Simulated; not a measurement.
A structure file:

```yaml
crystal:
  lattice:
    - [2.49881, 0.00000, 0.00000]
    - [-1.24941, 2.16404, 0.00000]
    - [0.00000, 0.00000, 27.84429]
  atoms:
    - { symbol: C, position: [0.33333, 0.66667, 0.27194] }
    - { symbol: C, position: [0.66667, 0.33333, 0.29071] }
    - { symbol: C, position: [0.66667, 0.33333, 0.34666] }
    - { symbol: C, position: [0.33333, 0.66667, 0.36543] }
    - { symbol: C, position: [0.33333, 0.66667, 0.42137] }
    - { symbol: C, position: [0.66670, 0.33330, 0.43540] }
    - { symbol: C, position: [0.80619, 0.19381, 0.55534] }
    - { symbol: C, position: [0.47284, 0.52716, 0.55555] }
    - { symbol: C, position: [0.18458, 0.81542, 0.67639] }
    - { symbol: C, position: [0.51790, 0.48210, 0.66563] }
    - { symbol: N, position: [0.18084, 0.81916, 0.72806] }
```

Before looking at a picture, describe the arrangement of atoms.

The formula is C$_{10}$N. The cell comprises 1 formula unit: 10 C, 1 N. The neighbours of N is one C at 1.44 Å. The numbers of neighbours within bonding distance are C 3 to 4 (mean 3.5). The contacts within bonding distance build C and C2N layers parallel to (001).

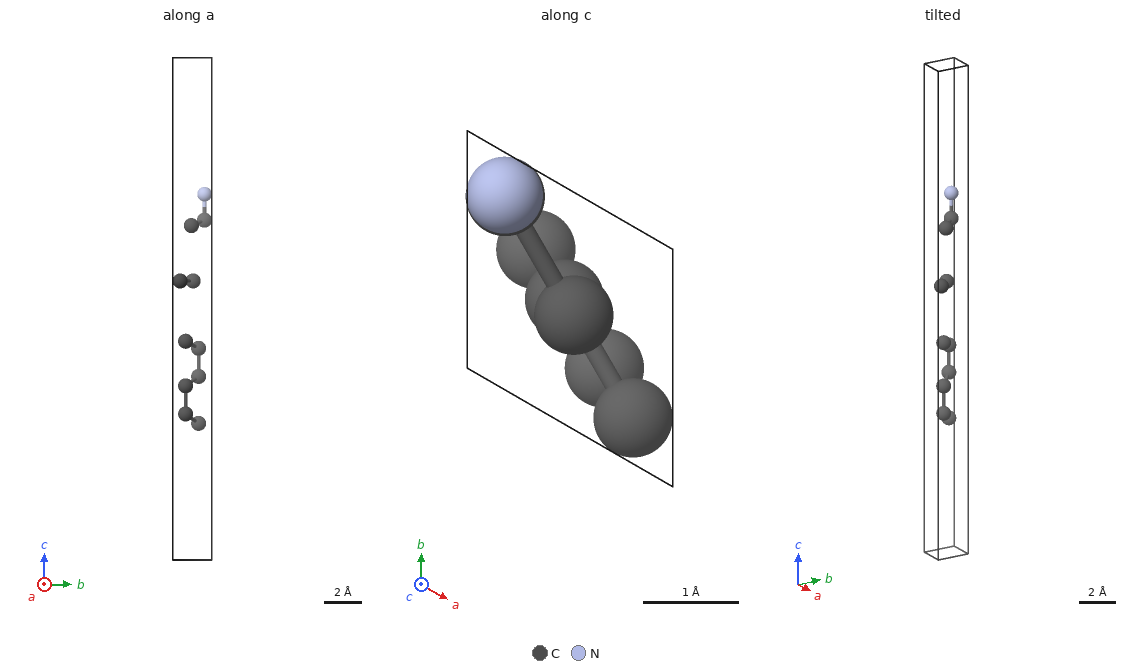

Crystal structure, ball-and-stick style, seen along the a axis, along the c axis and slightly off an axis. The wireframe shows the simulation cell.

The model was built from an entry, possibly a prediction, of the Crystallography Open Database, from which, or from its relaxed cell, a slab was cut and an adsorbate added. The atoms were relaxed in a fixed cell with the program, DFT PBEsol, scalar-relativistic, plane waves, PAW, but for five held in place.

Some atoms or directions were held in place while the rest relaxed, and force components of up to 4.2 eV/Å remain.

The PBEsol relaxation behind this (11 atoms in its input) needed 11 min on 2 threads of Arm Neoverse V2, with a peak memory of 0.63 GiB. Launch command: `dft run input.yaml --threads 2 --pin off --max-ram 5120MiB --backend cpu --events-out ev --progress --plain --runs-dir out`. The host was shared, so the time is rough. The program was a development build.
